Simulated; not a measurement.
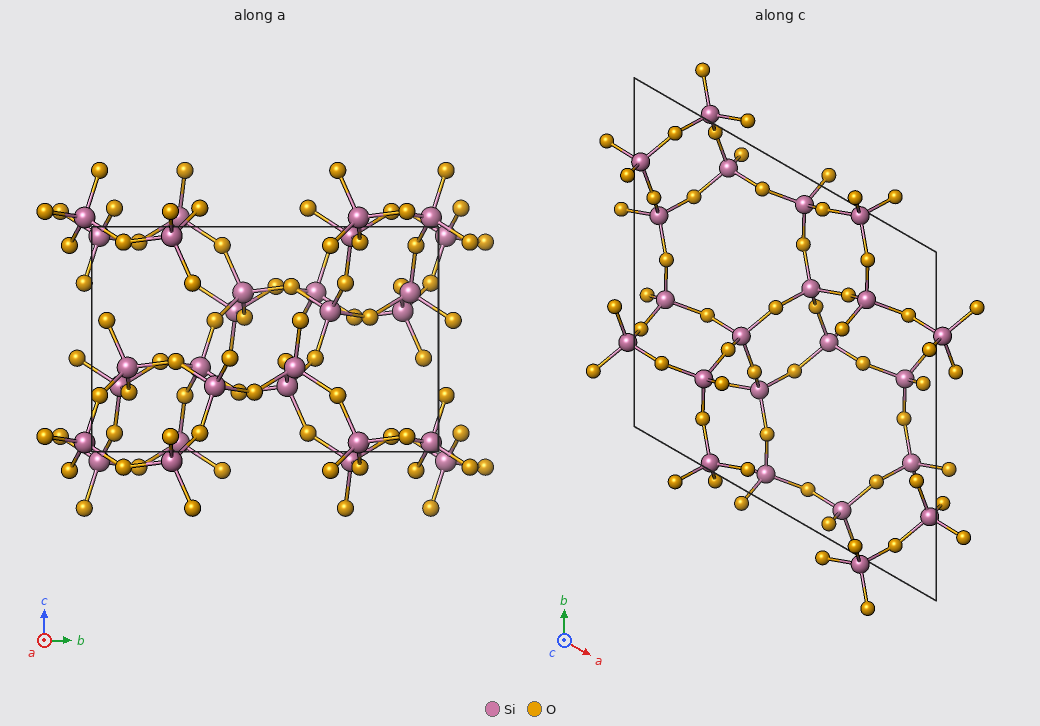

Structure drawing (ball-and-stick), viewed along the a axis and along the c axis. The parallelepiped is the conventional unit cell. Some atoms of the next cells are drawn as well.

SiO₂, space group R-3 (No. 148), a = 12.40 Å, b = 12.40 Å, c = 6.97 Å, α = 90.00°, β = 90.00°, γ = 120.00°.

The calculation used DFT LDA, scalar-relativistic, plane waves, PAW, with an energy cutoff of 420 eV, k-points about 0.18 Å⁻¹ apart, Gaussian smearing of 0.02 eV, no spin polarisation.

Question: Metal or not?

Answer: An insulator at this level, with a gap of 5.69 eV on the k-mesh (the true edges may lie between mesh points, so the gap can be somewhat smaller).

Origin of the cell: a structure listed in the Materials Project. It was relaxed at fixed volume with the program, DFT LDA, scalar-relativistic, plane waves, PAW.

Timing: the LDA fixed-volume relaxation behind this (18 atoms in its input) took 46 s of wall time on 4 threads of Intel Xeon 6975P-C (Granite Rapids), with a peak memory of 1.2 GiB. The host was shared, so the time is rough. The program was a development build.
